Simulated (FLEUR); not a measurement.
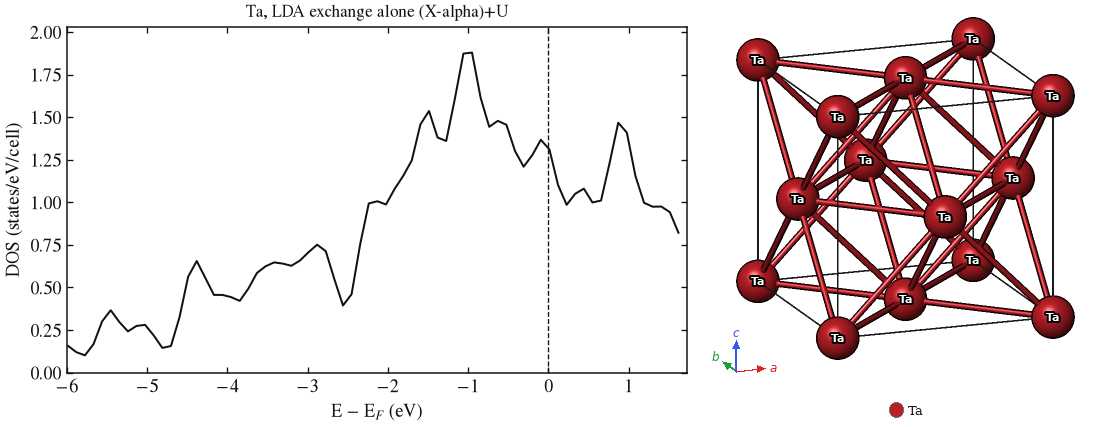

Density of states, beside the structure. Energies are counted from the Fermi level.

Calculation on fcc Ta, space group Fm-3m, 1 atom in the primitive cell, volume scaled by a factor 1.25; cubic a = 4.546 Å.

Method: LDA exchange alone (X-alpha), Ta d U = 6.2 eV, all-electron, no spin polarisation, no spin-orbit coupling, 11×11×11 k mesh in the self-consistent step, Fermi-Dirac smearing of 0.05 eV (FLEUR MaX-R8.1 (patched build s14)).

### What is the density of states at the Fermi level?

It is a metal. The density of states at the Fermi level is about 1.2 per eV and cell (mean within 0.25 eV).

The density of states comes from the program's own step for it, whose mesh and broadening can differ from those of the self-consistent step. Spin-orbit coupling is left out, which matters for Ta. This isn't the form of Ta at room conditions, which is bcc.

Timing: the FLEUR run behind this took 8.4 s on one thread of Intel Xeon 6975P-C (Granite Rapids). The command was `inpgen -f crystal.txt -profile fastHighL; fleur; fleur (dos)`. The host was shared with other jobs, which can slow a run.
